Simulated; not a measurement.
A periodic structure is given below.

```
CELL_PARAMETERS angstrom
3.97880 0.00000 0.00000
0.00000 3.97880 0.00000
0.00000 0.00000 4.06000
ATOMIC_POSITIONS crystal
W 0.00000 0.00000 0.00000
W 0.50000 0.50000 0.00000
W 0.50000 0.00000 0.50000
W 0.00000 0.50000 0.50000
```

Summarise the structure in words.

Answer. The element is tungsten. Strictly the space group is I4/mmm (No. 139, within 0.01 Å). It is a distorted form of a face-centred cubic structure, space group Fm-3m (No. 225) within 0.25 Å: face-centred cubic (Cu type). The cell holds four atoms. The W atoms are each bonded to twelve W in a cuboctahedral arrangement at 2.81 to 2.84 Å. The bonds build a three-dimensional framework.

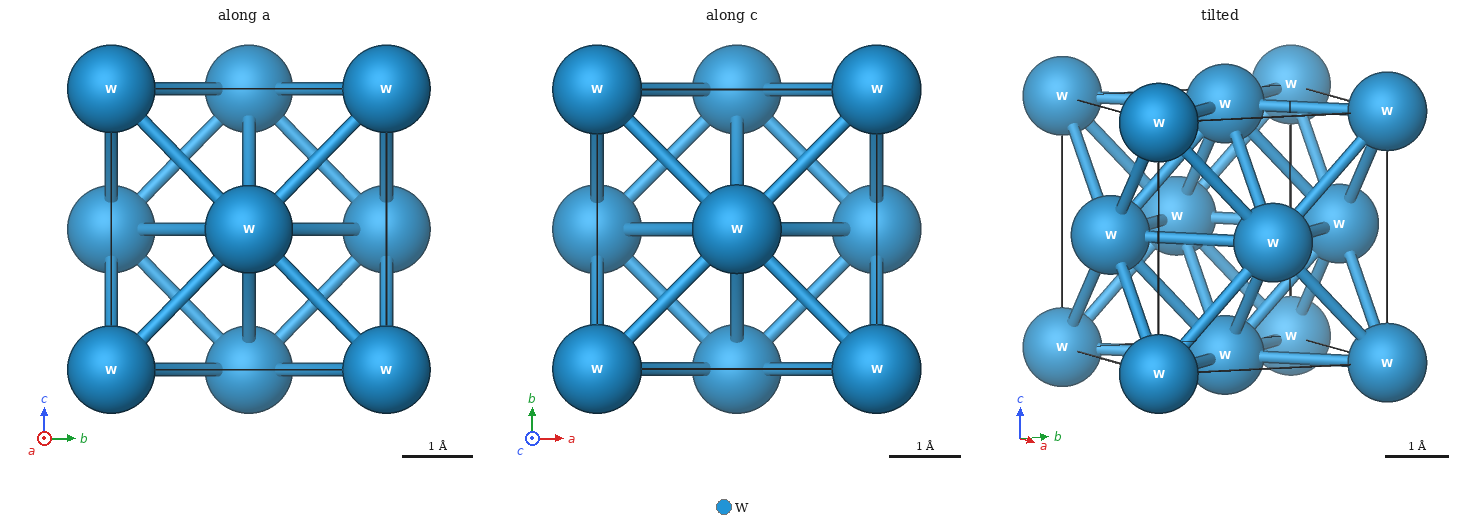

A ball-and-stick rendering, viewed along the a axis, along the c axis and slightly off an axis. The parallelepiped is the drawn cell (a repeat of the simulation cell).

The model was built from a structure as deposited in the Crystallography Open Database. The cell was then strained or its atoms displaced on purpose. An electronic-structure calculation with the program was run on it.

At this level of theory the cell isn't at rest (compressed, at 7 GPa), so its distances can differ from those at equilibrium, the more so the softer the solid.

The run behind this took 2 s of wall time on one thread of Intel Xeon 6975P-C (Granite Rapids), with a peak memory of 0.42 GiB. The command was `dft run input.yaml --threads 1 --pin off --max-ram 3072MiB --backend cpu --events-out ev --progress --plain --runs-dir out`. The host was shared, and the program was a development build.
